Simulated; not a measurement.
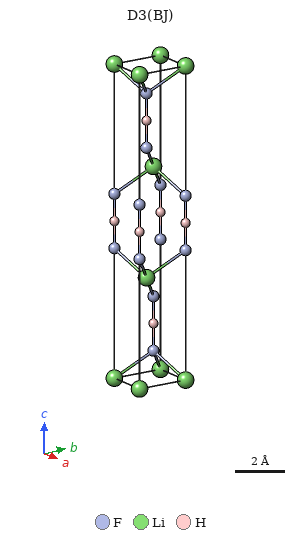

Solid LiHF2 (set up in R-3m), relaxed (cell and atoms) with several dispersion corrections. The picture shows the result with D3(BJ). Style: ball-and-stick. Shown: the conventional cell (3 times the calculation's cell), slightly off an axis. Lengths and directions refer to the drawn axes.

Computed with an electronic-structure code: PBE, built-in PAW. Settings: plane-wave cutoff 420 eV; k-point mesh 11 × 11 × 11; occupations fermi-dirac; smearing width 0.05 eV; no spin polarisation; cell and atoms relaxed; force threshold 0.01 eV/Å.

| dispersion correction | volume (Å³/atom) | a (Å) | c (Å) |
| --- | --- | --- | --- |
| D3(BJ) | 8.545 | 2.995 | 13.196 |
| D4 | 8.696 | 3.019 | 13.222 |
| none | ? | ? | ? |
| D3(BJ)-ATM | 8.585 | 3.002 | 13.202 |

Q: Fill in the missing row.

A: With none the volume is the largest of the series, above D4 (8.696). The calculation gives 8.880 Å³/atom (a = 3.048 Å, c = 13.247 Å). In order of volume: D3(BJ) < D3(BJ)-ATM < D4 < none; the spread is 3.9 %.

Whether another phase lies lower wasn't checked.

Run times: 4 timed runs behind this (inputs of 4 atoms) took 19 to 26 s of wall time each, on 2 threads of Arm Neoverse V1. For example: PBE+D3(BJ) cell relaxation, 19 s; PBE cell relaxation, 23 s; PBE+D4 cell relaxation, 26 s. This isn't a like-for-like benchmark. The hosts were shared with other jobs. The program was a development build.
